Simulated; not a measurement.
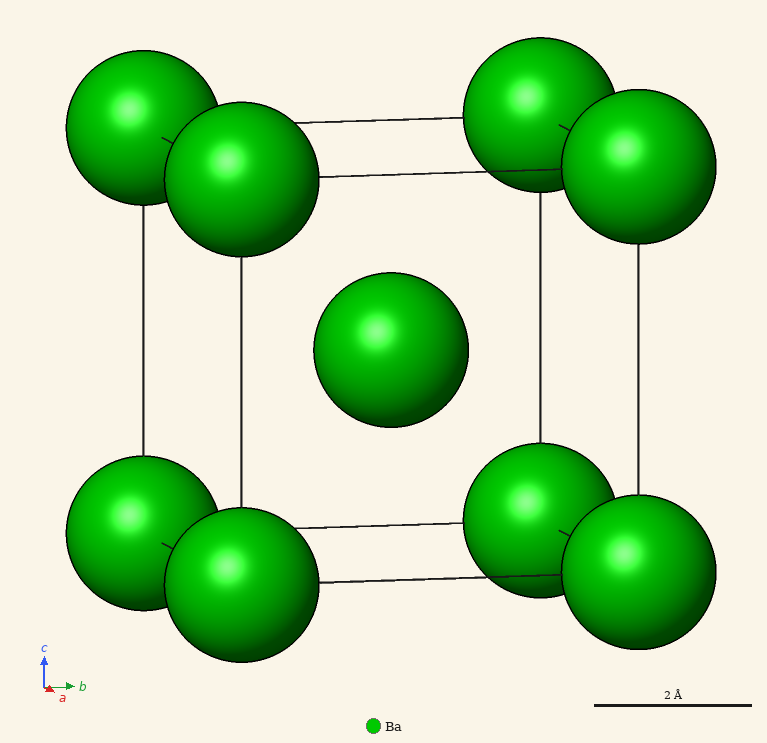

The crystal in a spheres-only representation, seen slightly off an axis. One conventional unit cell is framed, with atoms on its boundary repeated.

### How many atoms are there in one cell?

2 (barium), counting shared atoms by their share.

### What kind of lattice is this?

Body-centred cubic.

### Identify the space group.

Im-3m (No. 229), with Ba on 2a.

### Which prototype does it follow?

Body-centred cubic (W type).

The initial geometry was a measured structure from the Crystallography Open Database. The cell was then strained or its atoms displaced on purpose. The program was used for an electronic-structure calculation on it.

Cost: the PBE single point behind this took 4.8 s (wall time) on one thread (processor not recorded). The program was a development build.
